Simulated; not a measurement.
# MnO2 (P-3m1): equation of state

How stiff is MnO2 in PBEsol, and what volume does it want? The cell is scaled to several volumes.

Program: an electronic-structure code. These are calculated values, not measurements. Logs are shortened: lines on timing, memory, paths and dates and some standing lists are left out, and cuts for length are marked.

### Step 1. The structure

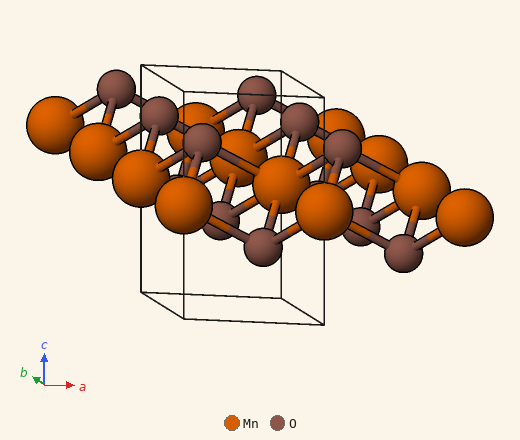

The structure, seen slightly off an axis (manganese orange, oxygen brown).

Measurements of this composition are mostly on another form, of space group No. 136.

### Step 2. Equation of state, PBEsol, collinear spin, ferromagnetic start

Potentials or basis: all-electron LAPW, scalar-relativistic.

This step only gathers the single runs of the series.

What came out:

- Equilibrium volume: 10.72 Å³/atom
- Bulk modulus at fixed shape and positions: 205 GPa
- Pressure derivative of the bulk modulus: 4.6

Energy against volume, from the lowest point:
| volume (Å³/atom) | energy (meV/atom) |
| --- | --- |
| 10.189 | 18.27 |
| 10.405 | 5.81 |
| 10.622 | 0.00 |
| 10.839 | 0.12 |
| 11.056 | 5.55 |
| 11.273 | 15.71 |
| 11.489 | 30.09 |

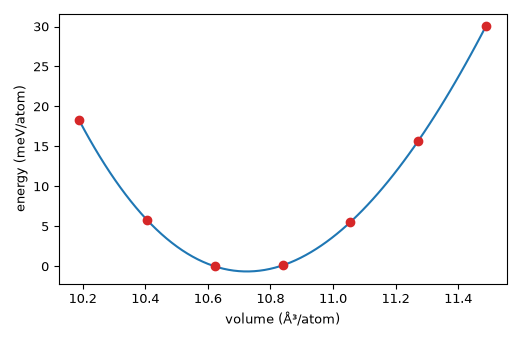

The points and the Birch-Murnaghan fit.

Caveat: the cell was scaled at fixed shape and fractional positions, which overstates the stiffness of a crystal with free parameters, most of all of layers and chains.

Run time: the PBEsol equation of state behind this (3 atoms in its input) took 44 s on 4 threads of AMD EPYC 9R45 (Zen 5). The host was shared, so the time is rough. The program was a development build.
